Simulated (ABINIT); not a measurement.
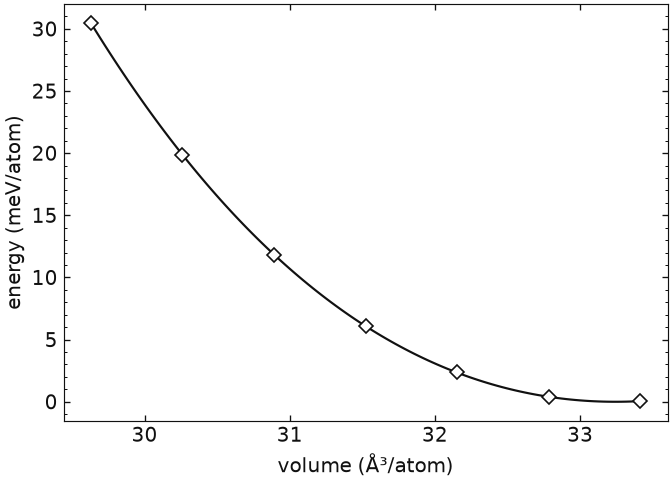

The figure shows the energy against volume for TlBr, space group Pm-3m (No. 221).

Structure:
```
CELL_PARAMETERS angstrom
3.98000 0.00000 0.00000
0.00000 3.98000 0.00000
0.00000 0.00000 3.98000
ATOMIC_POSITIONS crystal
Tl 0.00000 0.00000 0.00000
Br 0.50000 0.50000 0.50000
```

Calculation (ABINIT 10.8.3): plane-wave DFT, no spin polarisation; energies at scaled volumes of the given cell, shape and fractions fixed, counted from the fit's minimum, third-order Birch-Murnaghan fit. Level: PBE.

| setting | value |
| --- | --- |
| k mesh | 7×7×7 |
| occupations | Fermi–Dirac |
| smearing width | 0.05 eV |
| potentials | JTH PAW PBE v2.0 |
| wave cutoff | 625.9 eV |
| program settings | ecut fine grid 1224.51 eV |

From this curve and the settings, what does the calculation give for the pressure at the same points?

The pressure falls from 2.98 GPa at volume 29.63 Å³/atom to −0.15 GPa at 33.41 Å³/atom, and changes sign near 33.16 Å³/atom.

```json
{"volume (Å³/atom)": "29.63", "pressure (GPa)": "2.98"}
{"volume (Å³/atom)": "30.26", "pressure (GPa)": "2.29"}
{"volume (Å³/atom)": "30.89", "pressure (GPa)": "1.68"}
{"volume (Å³/atom)": "31.52", "pressure (GPa)": "1.14"}
{"volume (Å³/atom)": "32.15", "pressure (GPa)": "0.66"}
{"volume (Å³/atom)": "32.78", "pressure (GPa)": "0.23"}
{"volume (Å³/atom)": "33.41", "pressure (GPa)": "-0.15"}
```

Limits of the calculation: pressures at fixed basis lie under the slope of the energies; spin-orbit coupling left out, heavy elements.

Time and hardware: the PBE equation of state behind this (2 atoms in its input) took 3.6 min (wall time) on one thread of Intel Xeon Platinum 8259CL (Skylake/Cascade Lake). Command: `abinit run.abi > log 2>&1`. The host was shared with other jobs, which can slow a run.
